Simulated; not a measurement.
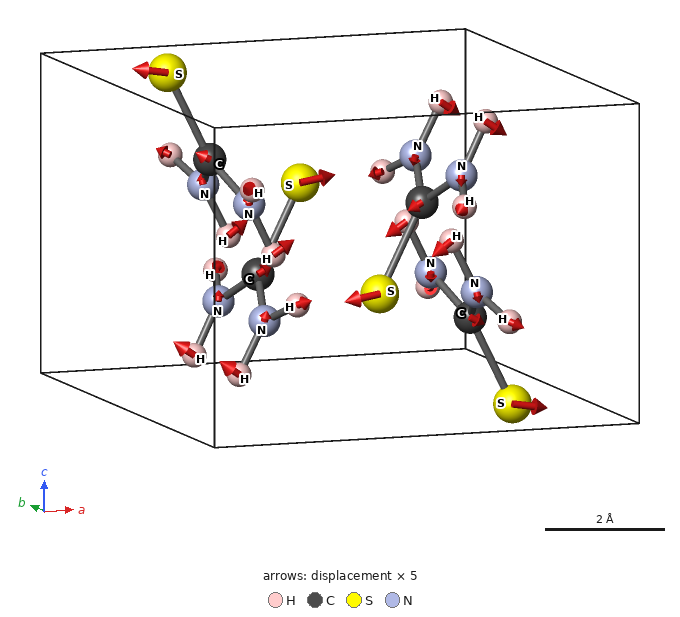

This is a relaxation of solid H4CSN2 (set up in Pnma) (coarse preliminary run). The starting structure is drawn; red arrows show the displacements (the part carried along by the change of the cell is left out), 5 times their true length.

Style: ball-and-stick. Shown: the cell of the calculation, slightly off an axis.

Level of theory: DFT PBE+D3(BJ), scalar-relativistic, plane waves, PAW.

Input
```yaml
crystal:
  lattice:
    - [7.657, 0.0, 0.0]
    - [0.0, 8.588, 0.0]
    - [0.0, 0.0, 5.485]
  atoms:
    - { symbol: H, position: [0.1879, 0.3791, 0.5599] }
    - { symbol: H, position: [0.3121, 0.6209, 0.0599] }
    - { symbol: H, position: [0.6879, 0.1209, 0.9401] }
    - { symbol: H, position: [0.8121, 0.8791, 0.4401] }
    - { symbol: H, position: [0.8121, 0.6209, 0.4401] }
    - { symbol: H, position: [0.6879, 0.3791, 0.9401] }
    - { symbol: H, position: [0.3121, 0.8791, 0.0599] }
    - { symbol: H, position: [0.1879, 0.1209, 0.5599] }
    - { symbol: H, position: [0.0945, 0.4857, 0.795] }
    - { symbol: H, position: [0.4055, 0.5143, 0.295] }
    - { symbol: H, position: [0.5945, 0.0143, 0.705] }
    - { symbol: H, position: [0.9055, 0.9857, 0.205] }
    - { symbol: H, position: [0.9055, 0.5143, 0.205] }
    - { symbol: H, position: [0.5945, 0.4857, 0.705] }
    - { symbol: H, position: [0.4055, 0.9857, 0.295] }
    - { symbol: H, position: [0.0945, 0.0143, 0.795] }
    - { symbol: C, position: [0.091, 0.25, 0.8361] }
    - { symbol: C, position: [0.409, 0.75, 0.3361] }
    - { symbol: C, position: [0.591, 0.25, 0.6639] }
    - { symbol: C, position: [0.909, 0.75, 0.1639] }
    - { symbol: S, position: [0.9915, 0.25, 0.1148] }
    - { symbol: S, position: [0.5085, 0.75, 0.6148] }
    - { symbol: S, position: [0.4915, 0.25, 0.3852] }
    - { symbol: S, position: [0.0085, 0.75, 0.8852] }
    - { symbol: "N", position: [0.1297, 0.3824, 0.7238] }
    - { symbol: "N", position: [0.3703, 0.6176, 0.2238] }
    - { symbol: "N", position: [0.6297, 0.1176, 0.7762] }
    - { symbol: "N", position: [0.8703, 0.8824, 0.2762] }
    - { symbol: "N", position: [0.8703, 0.6176, 0.2762] }
    - { symbol: "N", position: [0.6297, 0.3824, 0.7762] }
    - { symbol: "N", position: [0.3703, 0.8824, 0.2238] }
    - { symbol: "N", position: [0.1297, 0.1176, 0.7238] }
basis:
  ecutwfc: 420
kpoints:
  mp_grid: { grid: [4, 4, 4] }
hamiltonian:
  xc: pbe
  dispersion: d3bj
scf:
  occupations: { method: gaussian, width: 0.1 }
output:
  forces: true
  stress: true
  eigenvalues: true
relax:
  adjacent_minimum: "off"
  f_tol: 0.05
  max_steps: 70
  cell: { stress_tol: 0.5 }
```

Run as
```bash
dft run input.yaml --threads 8 --pin off --max-ram 16384MiB --backend cpu --events-out ev --progress --plain --runs-dir out
```

Atoms of which element are displaced furthest, and by how much?

Sulfur: up to 0.13 Å, against 0.09 Å for hydrogen.

What happened in the run?

The largest moves relative to the cell, 0.13 Å, are those of S21, S22, S23 and S24. S21 goes along [−3 0 1]. By element the largest moves are S 0.13 Å, H 0.09 Å, C 0.06 Å, N 0.04 Å. The volume changes by −2.8 %, with a 7.657 → 7.489 Å (−2.2 %), b 8.588 → 8.567 Å (−0.2 %), c 5.485 → 5.464 Å (−0.4 %). Some distances before and after: H10–N26 1.006 → 1.027 Å, H1–N25 1.004 → 1.022 Å, C17–S21 1.708 → 1.725 Å, C17–N25 1.327 → 1.338 Å. The space group stays Pnma (No. 62). Over 5 accepted moves (6 points after the start) the energy falls by 0.219 eV per cell of the calculation. Largest force component: 0.71 eV/Å at the start, 0.04 eV/Å at the end. The pressure goes from 2.72 to −0.21 GPa. The SCF was repeated once at an unchanged geometry on a basis and grid sized afresh for the cell, which shifted the energy by 22.1 meV per cell of the calculation at most. Cost: 61 s on 8 threads of Arm Neoverse V1 (shared host), peak memory 1.8 GiB.
